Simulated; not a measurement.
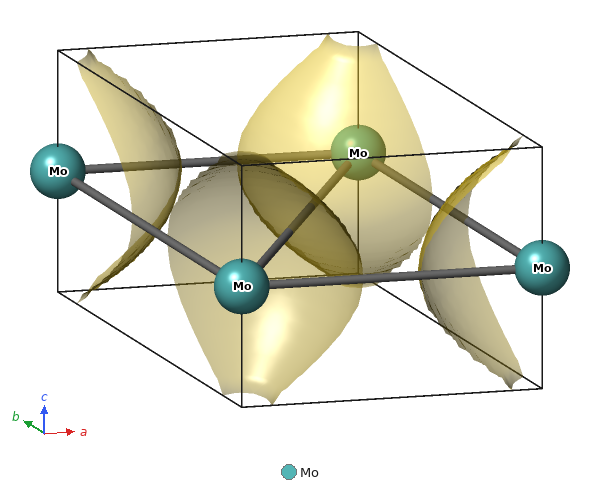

Figure 1: Mo. Isosurface of the valence charge density (pseudo) at 0.5 e/Å³ (yellow), seen at an oblique angle. Sticks mark near contacts.

Space group P6/mmm; a cell that goes back to a database of computed crystals (as listed there, or changed since), not necessarily the ambient phase; computed without spin polarisation.

Computed with an electronic-structure code, DFT PBEsol, scalar-relativistic, plane waves, PAW.

The density is the valence pseudo-density of a PAW calculation; it isn't the true density close to the nuclei.

Question: How is the density connected at this value?

Answer: At this value the density is joined into chains; it holds about 80 % of the electrons treated as valence (semicore included). It bridges the sampled Mo–Mo (2.49 Å) contact, where the density stays above the isovalue. It is pinched off along the sampled Mo–Mo (2.74 Å) contacts. On the grid the lowest density along these lines, outside the cores, is 0.58 e/Å³ (Mo–Mo, 2.49 Å) and 0.37 e/Å³ (Mo–Mo, 2.74 Å).

Question: Does the calculation give a band gap?

Answer: It is metallic or semimetallic at this level of theory: no gap opens.

Run time: a run of the PBEsol cell relaxation behind this took 16 s (wall time) on 4 threads of Intel Xeon at 2.5 GHz (Skylake/Cascade Lake), with a peak memory of 0.41 GiB. The command was `dft run input.yaml --threads 4 --pin off --max-ram 9216MiB --backend cpu --events-out ev --progress --plain --runs-dir out`. The host was shared with other jobs. The program was a development build.
